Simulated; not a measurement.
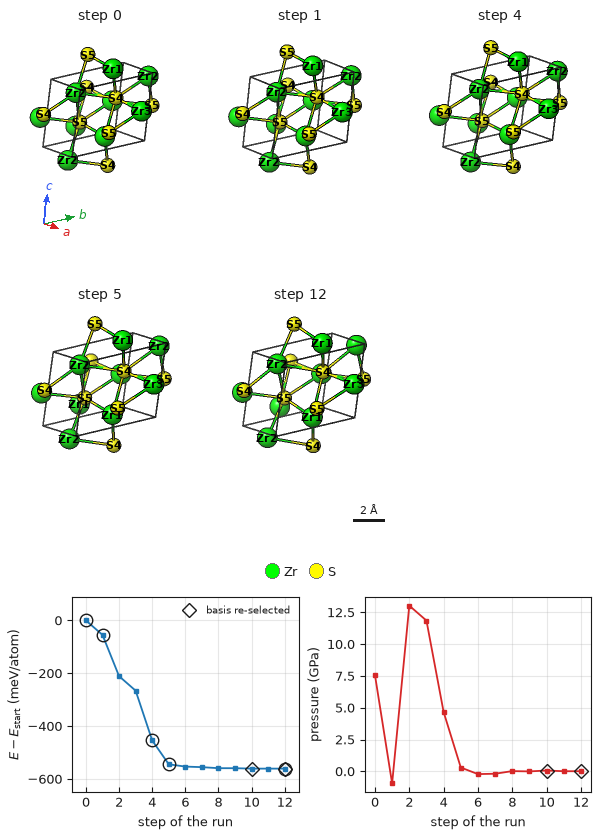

Frames of a relaxation of crystalline Zr₃S₂ (set up in R32), marked on the history of the run. Style: ball-and-stick. Shown: the cell of the calculation, slightly off an axis.

The run lets cell and atoms move.

All numbers below come from Kohn-Sham DFT of a periodic cell, PBEsol, DFT+U, built-in PAW.

Input
```yaml
crystal:
  lattice:
    - [2.9025379727, 1.6757810799, 3.4877732718]
    - [-2.9025379727, 1.6757810799, 3.4877732718]
    - [0.0, -3.3515621597, 3.4877732718]
  atoms:
    - { symbol: Zr, position: [0.838727, 0.5, 0.161273] }
    - { symbol: Zr, position: [0.5, 0.161273, 0.838727] }
    - { symbol: Zr, position: [0.161273, 0.838727, 0.5] }
    - { symbol: S, position: [0.665023, 0.665023, 0.665023] }
    - { symbol: S, position: [0.334977, 0.334977, 0.334977] }
hamiltonian:
  xc: pbesol
  pseudopotentials: { kind: paw }
  hubbard: { sites: [{ species: Zr, l: d, u_eff: 8.0 }] }
kpoints:
  mp_grid: { grid: [6, 6, 6] }
scf:
  occupations: { method: fermi_dirac, width: 0.05 }
output:
  forces: true
  stress: true
  eigenvalues: true
  write_density: true
  write_potential: true
  elf: true
  volumetric_format: npy
relax:
  f_tol: 0.01
  max_steps: 40
  cell: { stress_tol: 0.05 }
```

Run as
```bash
dft run input.yaml --threads 2 --pin off --max-ram 5632MiB --backend cpu --events-out ev --progress --plain --runs-dir out
```

Describe the path.

After 10 accepted moves (12 points after the start) the energy has fallen by 561 meV per atom. Largest force component: 0.37 eV/Å at the start, 0.0029 eV/Å at the end. Pressure: 7.58 GPa at the start and 0.01 GPa at the end. At 2 points the geometry stayed and the basis and grid were re-selected for the new cell (energy shift of 1.6 meV per atom at most each time). The largest moves relative to the cell, 0.27 Å, are those of Zr1, Zr2 and Zr3. Zr3 goes along [−1 1 0]. Largest moves by element: Zr 0.27 Å, S 0.07 Å. Cell: a = b = c 4.837 → 5.300 Å (+9.6 %), α 73.7° → 72.5°, β 73.7° → 72.5°, γ 73.7° → 72.5°. Volume +29.5 %. Some distances before and after: Zr1–Zr2 3.406 → 4.147 Å, Zr1–Zr2 (another image) 3.488 → 3.907 Å, Zr1–S4 2.617 → 3.026 Å, Zr1–S4 (another image) 2.605 → 2.812 Å. Among the angles between lasting bonds that change: S4–Zr1–S5 137.9° → 149.4°, S4–Zr1–S5 82.6° → 75.4°, S4–Zr1–S4 135.7° → 130.4°. The space group stays R32 (No. 155). The run may lie on a higher electronic state than the lowest, so the end point isn't shown to be the ground-state structure. Cost: 2.2 min on 2 threads of Intel(R) Xeon(R) Platinum 8488C (Sapphire Rapids), with other jobs on the host, peak memory 0.61 GiB. Energy changes below include the shifts from bases selected anew. From step 0 to 1: Zr atoms move most (0.09 Å), volume +11.4 %, energy −54.8 meV per atom. From step 1 to 4: S atoms move most (0.03 Å), volume +12.3 %, energy −399 meV per atom. From step 4 to 5: Zr atoms move most (0.18 Å), volume +4.4 %, energy −90.2 meV per atom. From step 5 to 12: Zr atoms move most (0.16 Å), volume −0.9 %, energy −16.4 meV per atom.
